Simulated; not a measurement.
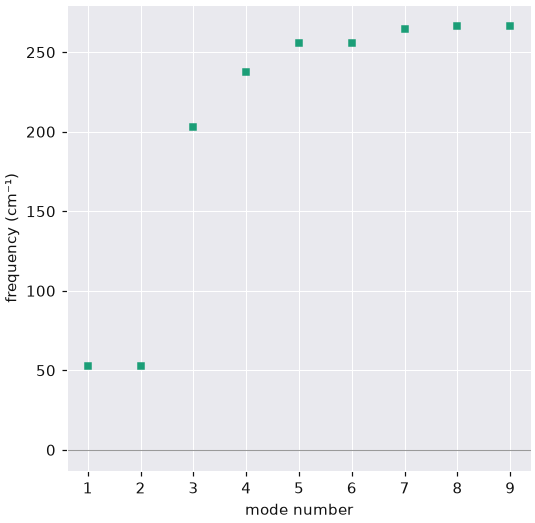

Figure. Zone-centre optical phonon frequencies (the three acoustic modes are left out) for GaAs, space group P6_3mc (No. 186).

No frequency is imaginary, so the structure is stable to these displacements (zone-boundary modes weren't tested here). The highest mode lies at 266.6 cm⁻¹ (without the field of polar modes). The optical modes lie at 52.6 (×2), 203.0, 237.8, 256.0 (×2), 264.7, 266.6 (×2) cm⁻¹.

How it was computed, with an electronic-structure code: harmonic phonon frequencies at the zone centre with atoms at rest in the given cell, without the long-range term of polar modes, the three translations left out, imaginary frequencies are negative; plane waves with PAW datasets, Γ-centred k mesh. Level: PBE, no spin polarisation.

wave cutoff 420 eV; k mesh 12×12×6; occupations fixed; pressure 3 GPa; phonon method linear response.

Starting cell:
```yaml
crystal:
  lattice:
    - [3.98883, 0.00000, 0.00000]
    - [-1.99441, 3.45442, 0.00000]
    - [0.00000, 0.00000, 6.57976]
  atoms:
    - { symbol: Ga, position: [0.33333, 0.66667, 0.00012] }
    - { symbol: Ga, position: [0.66667, 0.33333, 0.50012] }
    - { symbol: As, position: [0.33333, 0.66667, 0.37388] }
    - { symbol: As, position: [0.66667, 0.33333, 0.87388] }
```

Caveats: a crossing between the sampled k points may be missed; field response not converged on the k mesh.

Input file:
```
crystal:
  lattice:
    - [3.9888253894, 0.0, 0.0]
    - [-1.9944126947, 3.4544241185, 0.0]
    - [0.0, 0.0, 6.579755497]
  atoms:
    - { symbol: Ga, position: [0.3333333333, 0.6666666667, 1.0001161258] }
    - { symbol: Ga, position: [0.6666666667, 0.3333333333, 0.5001161258] }
    - { symbol: As, position: [0.3333333333, 0.6666666667, 0.3738838742] }
    - { symbol: As, position: [0.6666666667, 0.3333333333, 0.8738838742] }
basis:
  ecutwfc: 420
kpoints:
  mp_grid: { grid: [12, 12, 6] }
hamiltonian:
  xc: pbe
scf:
  occupations: { method: fixed }
output:
  eigenvalues: true
phonons:
  method: dfpt
  dielectric: true
  rigid_motions: translations
  eigenvectors: true
```

Run as:
```bash
dft run input.yaml --threads 1 --pin off --max-ram 3072MiB --backend cpu --events-out ev --progress --plain --runs-dir out
```

Timing: the PBE phonon run behind this took 6.5 min of wall time on one thread of AMD EPYC 9R45 (Zen 5), with a peak memory of 2.7 GiB. The host was shared, so the time is rough. The program was a development build.
